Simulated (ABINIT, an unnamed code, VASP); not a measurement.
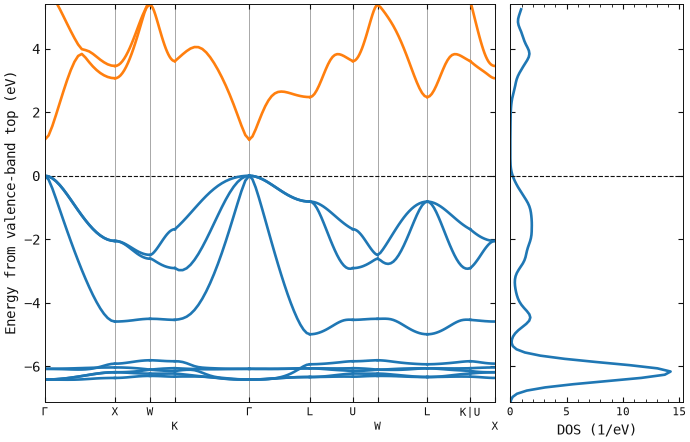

Band structure and density of states. Energies are counted from the top of the valence band. The DOS curve is built from the levels of the k mesh with Gaussians 0.55 eV wide, which also blur the band edges; ripples of that width can come from the mesh.

Which of these calculations gave it?
A. CuCl$_{2}$, space group P4/mmm, 3 atoms in the cell (a = 4.521 Å, c = 4.318 Å (tetragonal axes)); PBEsol
B. zincblende ZnSe, space group F-43m, 2 atoms in the primitive cell (cubic a = 5.740 Å); PBE
C. TiSe, space group P2_1/m (No. 11), 4 atoms in the cell, strain shear xy of 0.02 (a = 3.56 Å, b = 3.53 Å, c = 6.22 Å, α = 90.00°, β = 90.00°, γ = 119.14°); PBEsol

Answer. B. The material is gapped. The gap along this path is 1.14 eV and direct: both edges lie at Γ. Three bands meet at the valence-band top at Γ: it is triply degenerate (spin aside). The top valence band spans 2.5 eV and the lowest conduction band 4.2 eV. A face-centred cubic lattice: the path Γ–X–W–K–Γ–L–U–W–L–K|U–X runs through the special points of its Brillouin zone.

Computed with VASP: PBE, VASP PAW PBE potentials, release 64 (Zn, Se), no spin polarisation, no spin-orbit coupling, 14×14×14 k mesh, 520 eV cutoff, Gaussian smearing of 0.02 eV.

Spin-orbit coupling is left out, which matters for Se. LDA, GGA and most meta-GGA functionals understate gaps. The cell was derived from a database entry in an earlier step, so it needn't be the measured one.

Run time:

- VASP: 112 s of wall time on 1 core of an Intel Xeon 6975P-C (Granite Rapids), started by `mpirun -np 1 vasp_std > vasp.out`.

The time is that of one run on a shared host, so it is rough. VASP's time is the sum of 2 launches, one after the other.
